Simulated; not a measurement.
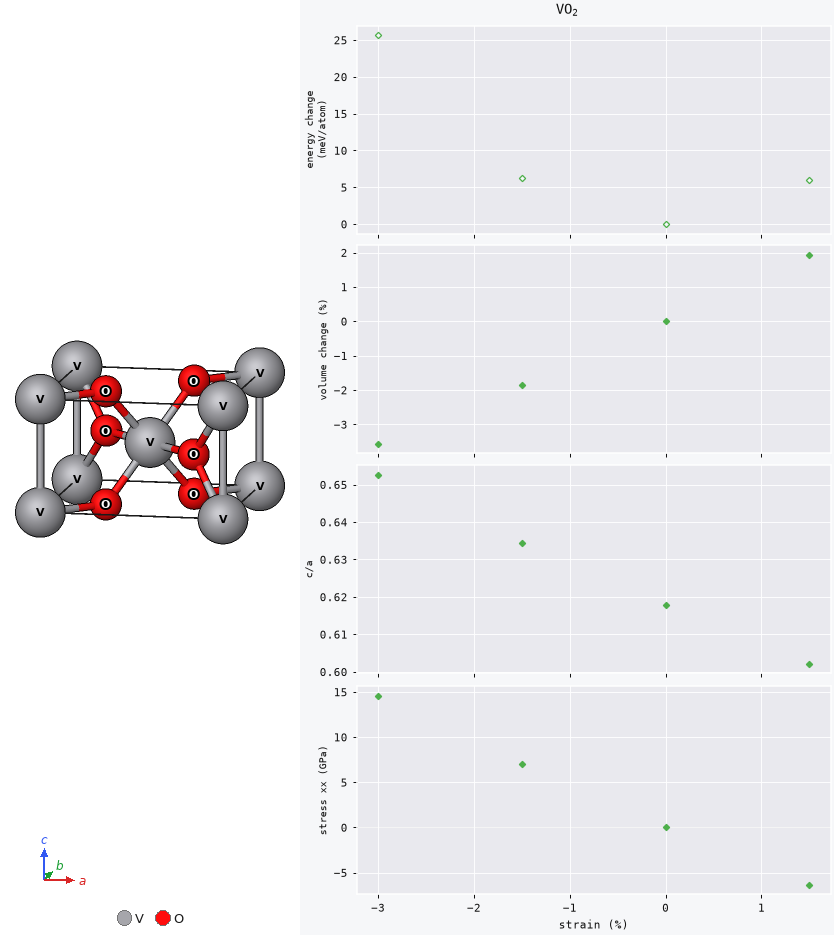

Figure. Energy change, volume change, c/a and stress xx against strain for VO₂, space group P4_2/mnm (No. 136). The cell is drawn beside the plot.

The stress yy equals the stress xx.

The energy rises on both sides of the starting structure, which is therefore the lowest of these points. The energy change is 25.67 meV/atom at strain −3.0 % and 5.97 meV/atom at 1.5 %; the lowest computed point is at strain 0.0 % (0.00 meV/atom). The volume change rises from −3.57 % at strain −3.0 % to 1.93 % at 1.5 %. The c/a falls from 0.6526 at strain −3.0 % to 0.6021 at 1.5 %. The stress xx falls from 14.57 GPa at strain −3.0 % to −6.36 GPa at 1.5 %, and changes sign near 0.0 %.

Calculation: energy, stress and cell of a relaxed crystal along a series of strains, atoms and what the cell freedom names relaxed within the symmetry; stress is positive in compression; plane waves with PAW datasets, Γ-centred k mesh; energies extrapolated to zero smearing. Level: PBEsol, collinear spin. The state reached is ferromagnetic.

```
       setting                      value
   wave cutoff                     420 eV
        k mesh                     8×8×12
   occupations                   Gaussian
smearing width                     0.1 eV
   strain kind    biaxial in the ab plane
  cell freedom  length and tilt of c free
```

The given structure:
```yaml
crystal:
  lattice:
    - [4.53613, 0.00000, 0.00000]
    - [0.00000, 4.53613, 0.00000]
    - [0.00000, 0.00000, 2.80192]
  atoms:
    - { symbol: V, position: [0.00000, 0.00000, 0.00000] }
    - { symbol: V, position: [0.50000, 0.50000, 0.50000] }
    - { symbol: O, position: [0.29890, 0.29890, 0.00000] }
    - { symbol: O, position: [0.70110, 0.70110, 0.00000] }
    - { symbol: O, position: [0.79890, 0.20110, 0.50000] }
    - { symbol: O, position: [0.20110, 0.79890, 0.50000] }
```

Keep in mind: another magnetic order may lie lower.

Wall-clock times with 6 atoms in the input: PBEsol single point, 10 s on one thread of AMD EPYC 9R45 (Zen 5); PBEsol cell relaxation (3 runs), 3.6 to 4.2 min each on one thread of AMD EPYC 7R43 (Zen 3). Launch command: `dft run input.yaml --threads 1 --pin off --max-ram 2560MiB --backend cpu --events-out ev --progress --plain --runs-dir out`. Each time covers all that its run computed. The hosts were shared, and the program was a development build.
